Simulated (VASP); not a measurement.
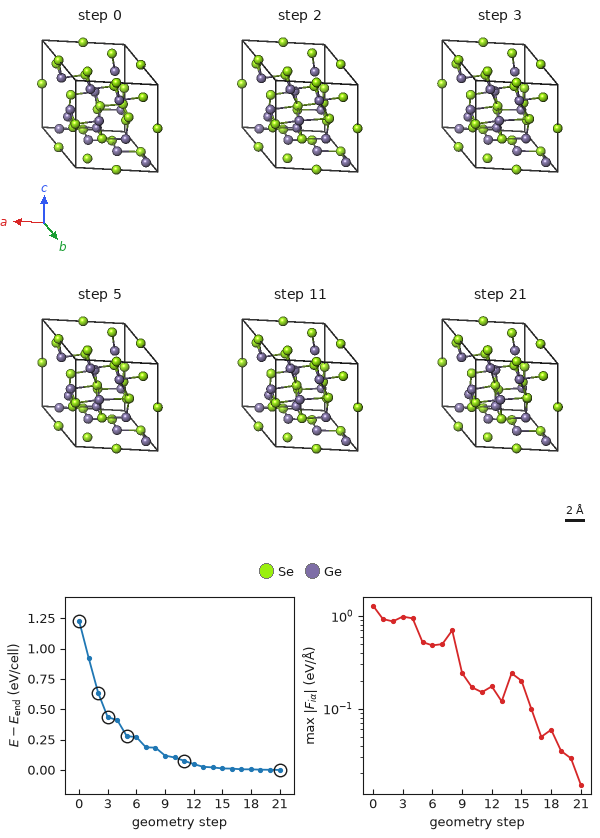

Frames of a relaxation of a defect cell of composition Ge$_{15}$Se$_{17}$, marked on the history of the run. A ball-and-stick model of the cell of the calculation (origin shifted), seen from a free direction.

The run lets the atoms move in a fixed cell.

All numbers below come from Kohn-Sham DFT of a periodic cell, PBE, VASP PAW PBE potentials, recommended in VASP 6.6.1.

Input
```
SYSTEM = Ge15Se17
PREC = Normal
ENCUT = 450
EDIFF = 1E-6
ISMEAR = 0
SIGMA = 0.01
LREAL = Auto
LASPH = .TRUE.
NELM = 150
ALGO = Normal
ISIF = 2
LWAVE = .FALSE.
LCHARG = .FALSE.
ISPIN = 2
MAGMOM = 0.25 0 0 0 0 0 0 0 0.25 0 0 0 0 0.25 0.25 0 0 0 0 0 0 0 0 0 0 0 0 0 0 0 0 0
LORBIT = 11
GGA = PE
IBRION = 2
NSW = 70
EDIFFG = -0.025
AMIX = 0.2
BMIX = 1E-4
AMIX_MAG = 0.8
BMIX_MAG = 1E-4
ICORELEVEL = 1
NELECT = 313.0
ISYM = 0
LUSENCCL = .FALSE.
```

Launched with:
```bash
cat potpaw_PBE.64/Se/POTCAR potpaw_PBE.64/Ge_d/POTCAR > POTCAR
mpirun -np 1 vasp_std > vasp.out
```

Question: Describe the path.

Answer: A Se atom moves most: 0.60 Å roughly along [2 1 0]. Largest moves by element: Se 0.60 Å, Ge 0.21 Å. The lattice vectors keep their values. Among the contacts that change: Ge–Se 3.433 → 2.677 Å, Se–Se 2.593 → 3.337 Å, Ge–Se 3.353 → 2.682 Å, Se–Se 2.504 → 3.096 Å. New near contacts form, among them: Ge–Se (3.35 → 2.68 Å), Ge–Se (3.43 → 2.68 Å). Bond angles that change, for instance: Ge–Se–Ge 102.9° → 90.2°, Ge–Se–Ge 102.9° → 90.6°, Ge–Se–Ge 102.9° → 92.6°. Over 21 geometry steps the energy falls by 1.230 eV per cell of the calculation. Largest force component: 1.3 eV/Å at the start, 0.015 eV/Å at the end. From step 0 to 2: a Se atom moves most (0.30 Å), energy −0.594 eV per cell of the calculation. From step 2 to 3: a Se atom moves most (0.09 Å), energy −0.201 eV per cell of the calculation. From step 3 to 5: a Se atom moves most (0.12 Å), energy −0.157 eV per cell of the calculation. From step 5 to 11: a Se atom moves most (0.15 Å), energy −0.203 eV per cell of the calculation. From step 11 to 21: a Se atom moves most (0.17 Å), energy −75.7 meV per cell of the calculation.

Cost: the PBE relaxation behind this (32 atoms in its input) took 97 min (wall time) on one NVIDIA H100 GPU, with one MPI rank of AMD EPYC 7R13 (Zen 3). The host and GPU were shared, so the time is rough.
